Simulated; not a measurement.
System: BaTiO3, space group R3m (No. 160), 5 atoms in the cell.

```
Ba Ti O
1.0
     2.86319    1.65306    2.35650
    -2.86319    1.65306    2.35650
     0.00000   -3.30613    2.35650
Ba Ti O
1 1 3
Direct
  0.99460 0.99460 0.99460
  0.48035 0.48035 0.48035
  0.51120 0.51120 0.02185
  0.02185 0.51120 0.51120
  0.51120 0.02185 0.51120
```

Computed with an electronic-structure code: DFT PBE, scalar-relativistic, plane waves, PAW, no spin polarisation, 6×6×6 k mesh, 420 eV cutoff, Gaussian smearing of 0.02 eV.

What will the band structure and density of states look like? The path is Γ–T–H2|H0–L–Γ–S0|S2–F–Γ.

A semiconductor. The gap along this path is 2.62 eV and indirect, from the valence-band top at T to the conduction-band bottom between Γ and S0; the smallest direct gap is 3.06 eV, between Γ and S0. The top valence level at T is a single band, not degenerate (spin aside). The next level lies only 0.03 eV lower. The top valence band spans 0.8 eV and the lowest conduction band 1.6 eV. The direct gaps are 3.13 eV at Γ, 4.21 eV at T and 3.92 eV at F.

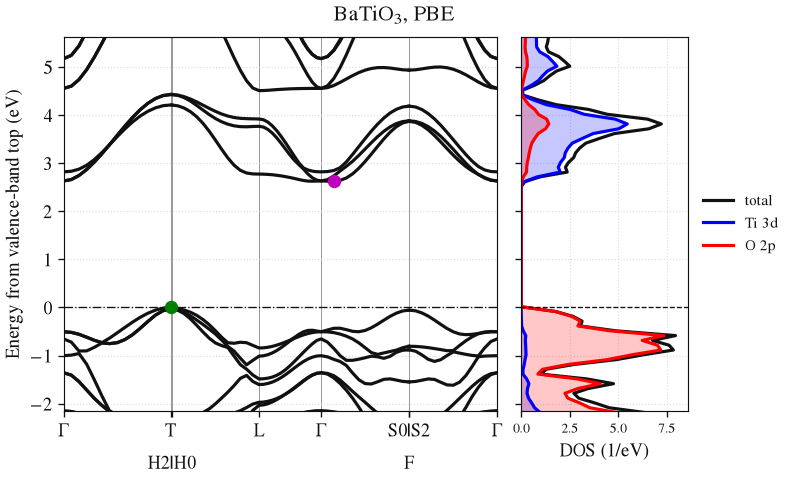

Band structure and density of states. Energies are counted from the top of the valence band. The partial curves are projected on Löwdin-orthogonalised atomic shells.

Timing: the PBE single point behind this (5 atoms in its input) took 77 s on one thread of Arm Neoverse V1, with a peak memory of 0.37 GiB. Command: `dft run input.yaml --threads 1 --pin off --max-ram 2560MiB --backend cpu --events-out ev --progress --plain --runs-dir out`. The host was shared, and the program was a development build.
